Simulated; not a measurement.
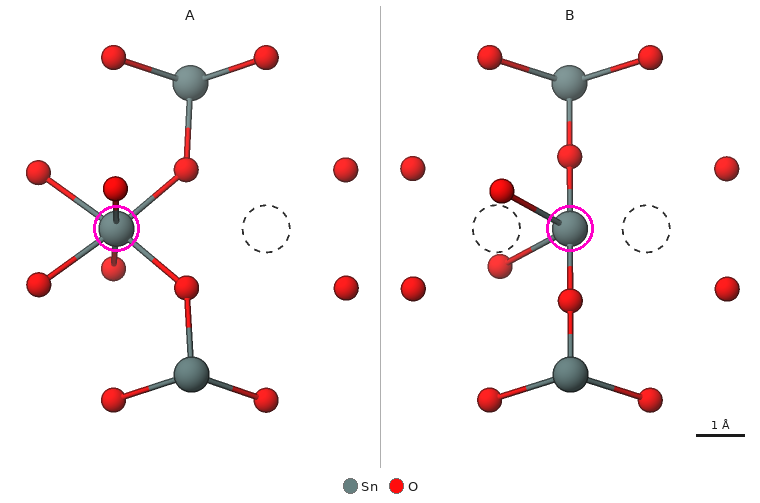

A vacancy jump of tin in SnO$_{2}$ (P4_2/mnm phase), in a neutral cell with 23 atoms, whose images lie 6.7 Å apart. One frame is the relaxed vacancy; in the other the neighbouring Sn atom (ringed) was set half-way along its jump of 3.21 Å and all atoms were relaxed in the symmetry of that start. Dashed circles mark empty sites. Style: ball-and-stick. Shown: the slice 3.8 Å thick through the jump, out to 4.0 Å from its middle, across the jump.

All numbers below come from an electronic-structure code, DFT PBEsol, scalar-relativistic, plane waves, PAW. (plane-wave cutoff 420 eV; k-point mesh 4 × 4 × 4; occupations gaussian; smearing width 0.05 eV; no spin polarisation; atoms relaxed in a fixed cell; force threshold 0.02 eV/Å).

### What does the half-way point cost?

Frame B is the half-way start after relaxation. It lies 6.59 eV above the relaxed vacancy. The atom stays half-way, on the straight line. The symmetry of the start was kept and can hold it there, so for a path with one hump at the middle this is the barrier or an upper bound to it. There it has 2 O as nearest neighbours, the closest at 1.67 Å. Both cells are metallic on the mesh.

Limits of the set-up: the periodic images lie only 6.7 Å apart, so the values are limited by the cell's size.

Of two of the runs behind this (PBEsol relaxation; inputs of 23 atoms), the shorter took 1.8 min of wall time and the longer 2.7 min, on 4 threads of Arm Neoverse V1. Launch command: `dft run input.yaml --threads 4 --pin off --max-ram 9216MiB --backend cpu --events-out ev --progress --plain --runs-dir out`. The hosts were shared, so the times are rough. The program was a development build.
